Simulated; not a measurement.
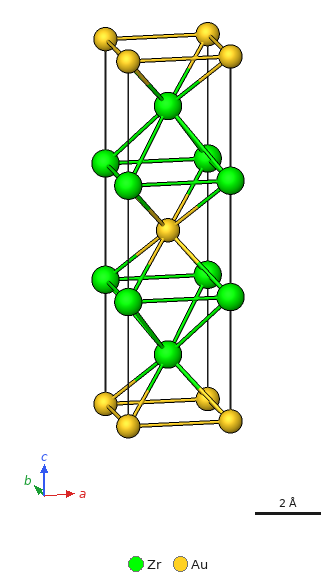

Lattice vibrations of crystalline Zr2Au, at the zone centre. Style: ball-and-stick. Shown: the conventional cell (2 times the calculation's cell), slightly off an axis. Lengths and directions refer to the drawn axes.

Method: DFT PBEsol, scalar-relativistic, plane waves, PAW. Set-up: plane-wave cutoff 420 eV; k-point mesh 18 × 18 × 18; occupations fermi dirac; smearing width 0.15 eV; no spin polarisation.

The frequencies depend somewhat on the k-mesh and the smearing.

> Give the spectrum at this point.

The calculation's cell holds 3 atoms, so there are 6 optical modes, in 4 levels. The optical modes span A₂u + E_u + E_g + A₁g. No level is unstable.

| level | symmetry | frequency (cm⁻¹) | activity |
| --- | --- | --- | --- |
| 1 | A₂u | 94 | infrared-active |
| 2 | E_u | 99 | infrared-active |
| 3 | E_g | 163 | Raman-active |
| 4 | A₁g | 209 | Raman-active |

In this calculation the crystal has no gap, so free carriers would screen its infrared response.

The displacement patterns (one member of each degenerate set):

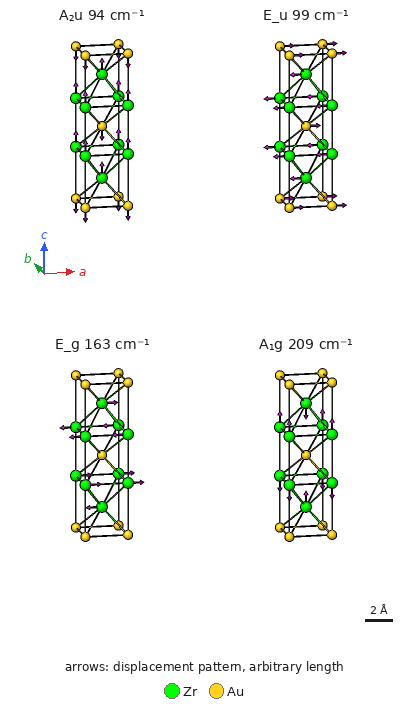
